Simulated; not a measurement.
Single-point calculation of Zr$_{2}$HS$_{4}$ (part 2 of 2)

Zr$_{2}$HS$_{4}$ (slab, 14 atoms in the cell); DFT PBE+D3(BJ), scalar-relativistic, plane waves, PAW, PAW set soft_1, no spin polarisation; cutoff 420 eV, 6×6×1 k-mesh, Gaussian smearing of 0.05 eV. The structure derives from an entry of the Crystallography Open Database.

Geometry of the input (Å; fractional positions):
```
7.2977  0.0000  0.0000
-3.6488  6.3200  0.0000
0.0000  0.0000  20.9172
S  0.3333  0.1667  0.1912
S  0.3333  0.6667  0.1912
S  0.8333  0.1667  0.1912
S  0.8333  0.6667  0.1912
Zr 0.0000  0.0000  0.2610
Zr -0.0000  0.5000  0.2610
Zr 0.5000  0.0000  0.2610
Zr 0.5000  0.5000  0.2610
S  0.1667  0.3333  0.3307
S  0.1667  0.8333  0.3307
S  0.6667  0.3333  0.3307
S  0.6667  0.8333  0.3307
H  0.3037  0.6963  0.3675
H  0.3630  0.6370  0.3675
```

Output, continued
```
--- Forces (eV/Å), atoms counted from 1 ---
  atom   1  S     -0.00534837    -0.00015176     0.02558716
  atom   2  S     -0.00585216     0.00337875     0.03881121
  atom   3  S      0.01873878    -0.01081884     0.02824065
  atom   4  S     -0.00254276     0.00470770     0.02558716
  atom   5  Zr    -0.07263666     0.04193679    -0.25661041
  atom   6  Zr    -0.20577213    -0.20679138    -0.36938968
  atom   7  Zr     0.07620052     0.28159958    -0.36938968
  atom   8  Zr     0.22427355    -0.12948439    -0.37070283
  atom   9  S     -0.06816729    -0.65927579    -0.41521996
  atom  10  S     -0.55845910     0.32242651    -0.37238320
  atom  11  S     -0.00278256     0.00160651     0.04269883
  atom  12  S      0.53686593     0.38867250    -0.41521996
  atom  13  H     -0.00202522     0.00116926     1.21084513
  atom  14  H      0.06750052    -0.03897144     1.19722148
  max |Σ_I F_I| component: 7.59e-5 eV/Å
--- Band table (eV; the first three rows and the last of 13) ---
  k-point 0: bands = ["-51.3869", "-51.3703", "-51.3646", "-51.3325", "-29.5789", "-29.5629", "-29.5624", "-29.4540", "-29.4006", "-29.3931", "-29.3700", "-29.3595", "-29.3508", "-29.3444", "-29.2868", "-29.2865", "-15.1609", "-14.3000", "-14.2272", "-14.2178", "-13.9769", "-13.6985", "-13.6640", "-13.6636", "-8.9836", "-6.8688", "-6.8684", "-6.4783", "-5.9700", "-5.5171", "-5.3965", "-5.2270", "-5.2154", "-5.0833", "-5.0324", "-5.0025", "-4.9308", "-4.8937", "-4.8658", "-4.4990", "-3.8188", "-3.7910", "-3.6311", "-3.5745", "-3.5634", "-3.5249", "-2.6462", "-2.6321", "-2.4522", "-1.4932", "-1.4816", "-1.4807", "-0.8940", "-0.8855", "-0.0127", "0.8815", "0.8883", "0.8927", "1.2122", "1.2136", "1.2165", "2.4636", "2.6000"]
  k-point 1: bands = ["-51.3860", "-51.3703", "-51.3653", "-51.3327", "-29.5669", "-29.5516", "-29.5472", "-29.4501", "-29.4018", "-29.3953", "-29.3712", "-29.3688", "-29.3573", "-29.3467", "-29.3049", "-29.2906", "-15.0903", "-14.2959", "-14.2146", "-14.1868", "-13.9797", "-13.7613", "-13.7196", "-13.6995", "-8.9258", "-6.7409", "-6.7045", "-6.3822", "-6.0216", "-5.5883", "-5.5333", "-5.3811", "-5.2174", "-5.0945", "-4.9711", "-4.9610", "-4.8550", "-4.8020", "-4.7943", "-4.4634", "-3.9188", "-3.8830", "-3.7858", "-3.7486", "-3.5884", "-3.4318", "-3.1393", "-2.8416", "-2.4393", "-1.4346", "-1.2302", "-1.2095", "-0.8220", "-0.6417", "0.0968", "0.8047", "0.8115", "0.8157", "1.1207", "1.1226", "1.1309", "2.2751", "2.4451"]
  k-point 2: bands = ["-51.3840", "-51.3704", "-51.3669", "-51.3331", "-29.5412", "-29.5239", "-29.5012", "-29.4400", "-29.4096", "-29.3994", "-29.3951", "-29.3848", "-29.3714", "-29.3517", "-29.3386", "-29.3002", "-14.8983", "-14.3580", "-14.1545", "-14.1129", "-13.9903", "-13.9004", "-13.8126", "-13.7958", "-8.8147", "-6.4074", "-6.3206", "-6.1157", "-5.9826", "-5.7292", "-5.6649", "-5.6319", "-5.1939", "-5.0928", "-5.0250", "-4.9464", "-4.9348", "-4.7038", "-4.6832", "-4.5072", "-4.4594", "-4.2111", "-3.9572", "-3.7476", "-3.6029", "-3.5445", "-3.2047", "-3.1629", "-2.6364", "-1.3024", "-0.8979", "-0.7098", "-0.6756", "-0.1522", "0.3783", "0.5085", "0.5196", "0.6064", "0.9212", "1.0311", "1.0563", "1.9625", "2.3023"]
  k-point 12: bands = ["-51.3813", "-51.3749", "-51.3646", "-51.3335", "-29.5223", "-29.5071", "-29.4430", "-29.4391", "-29.4272", "-29.4169", "-29.4111", "-29.3929", "-29.3908", "-29.3714", "-29.3287", "-29.3090", "-14.6892", "-14.5325", "-14.1297", "-14.0214", "-13.9925", "-13.9227", "-13.8905", "-13.8796", "-8.7532", "-6.1567", "-6.1437", "-5.9575", "-5.8915", "-5.7996", "-5.7165", "-5.6234", "-5.2749", "-5.0519", "-4.9893", "-4.9639", "-4.9569", "-4.8869", "-4.7292", "-4.6926", "-4.6174", "-4.5889", "-3.9280", "-3.7186", "-3.5016", "-3.4485", "-3.3328", "-3.1100", "-2.8762", "-1.1250", "-1.0914", "-0.3017", "-0.2977", "0.1845", "0.2069", "0.2843", "0.3034", "0.6567", "0.6937", "1.0119", "1.0458", "2.0013", "2.0875"]
```

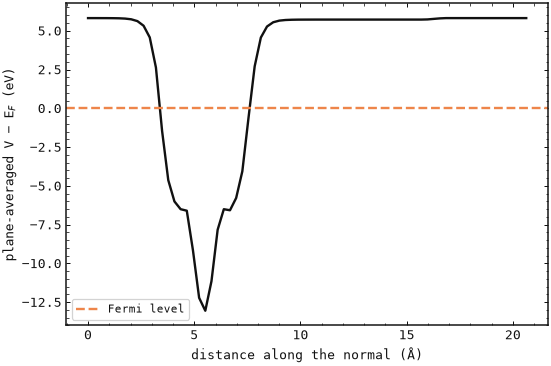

Figure 1. Plane average of the electrostatic potential energy of an electron across the cell, from the Fermi level. The vacuum level lies 5.72 eV above the Fermi level on the upper side and 5.81 eV on the lower.

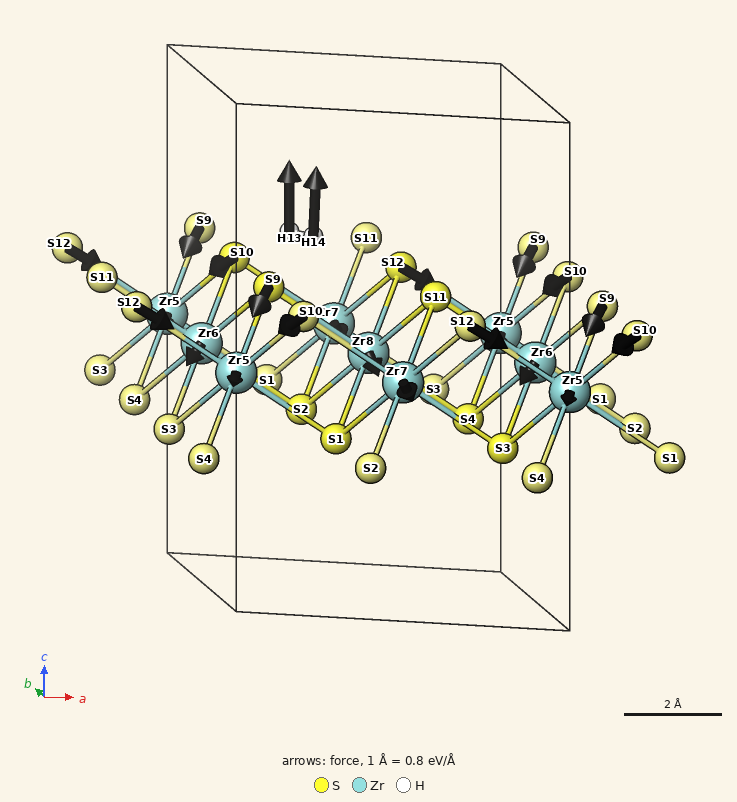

Figure 2. Forces on the atoms as black arrows (ball-and-stick view of the cell of the calculation, with the vacuum cut short, seen slightly off an axis; neighbours outside the cell are drawn fainter; atoms are numbered from 1 in the order of the input); the smallest are left out. The largest act on H13 (1.21 eV/Å); H14 (1.20 eV/Å); S9, S12 (0.78 eV/Å); S10 (0.74 eV/Å), among others. The geometry is not a stationary point of this energy.

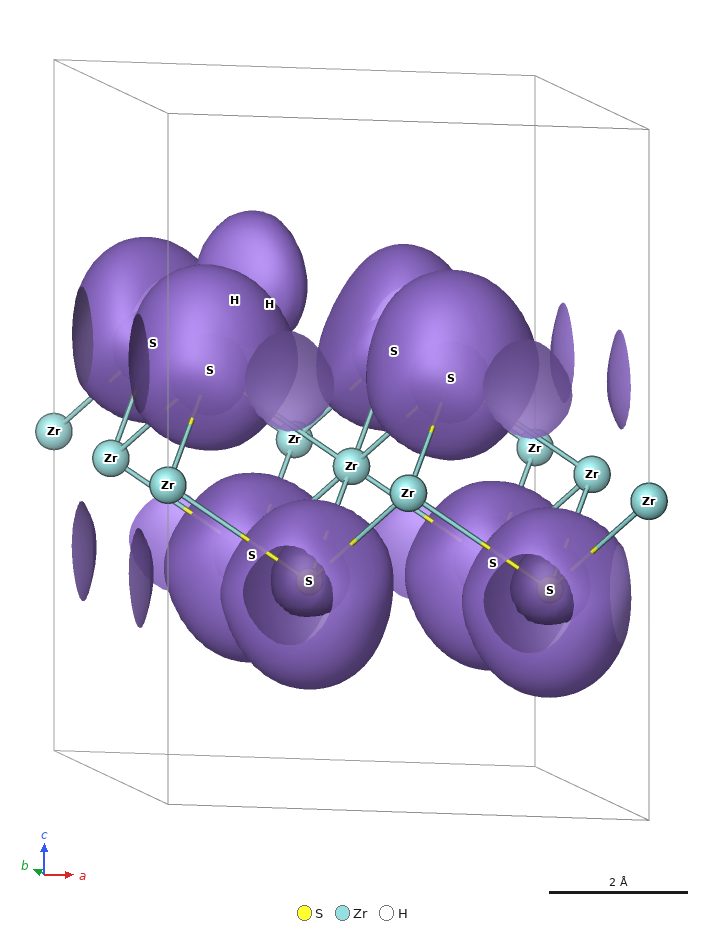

Figure 3. Isosurface of the ELF at 0.7 (purple), seen slightly off an axis. Core shells and regions of very low density are left out. Sticks mark near contacts. Along the contacts the grid gives the following. H–H (0.75 Å): the ELF is about 1 at the midpoint; a covalent bond by its length. Zr–S (2.56 Å): the ELF is about 0.40 at the midpoint. In a PAW calculation such maps are meaningful between the atoms, not at the nuclei.

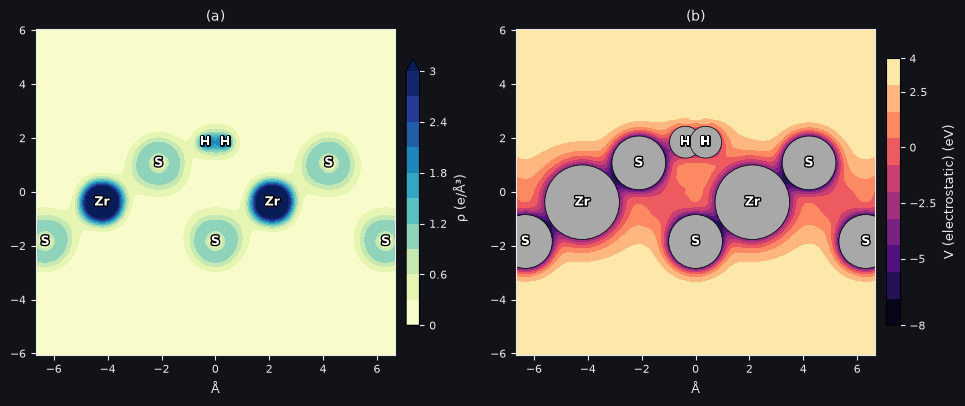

Figure 4. (a) valence electron density; (b) electrostatic potential energy of an electron on the (110) plane of the calculation cell, a cut from vacuum to vacuum. Grey discs, where drawn, cover atomic cores. The section cuts through S, Zr and H sites. H–H (0.75 Å): the density is about 1.8 e/Å³ at the midpoint. Zr–S (2.56 Å): the density is about 0.44 e/Å³ at the midpoint. The density dies away to nearly zero in the vacuum.

Summary

| quantity | value |
| --- | --- |
| outcome | converged |
| electrons treated | 98 |
| free energy | −24003.9407 eV |
| vacuum level above the Fermi level, top face | 5.72 eV |
| vacuum level above the Fermi level, bottom face | 5.81 eV |
| Fermi energy | −1.964 eV |
| gap on the k-point mesh | 0.95 eV |
| vacuum level above the Fermi level (upper face) | 5.72 eV |
| largest force (length of the vector) | 1.211 eV/Å |
| hardware | 2 threads of Arm Neoverse V1, 24 GiB of memory available, shared host |
| wall time | 61 s (CPU time 2 min) |
| peak memory | 1.3 GiB |

Notes

Warnings of the run: the exchange-correlation potential is rough where the density is thin.
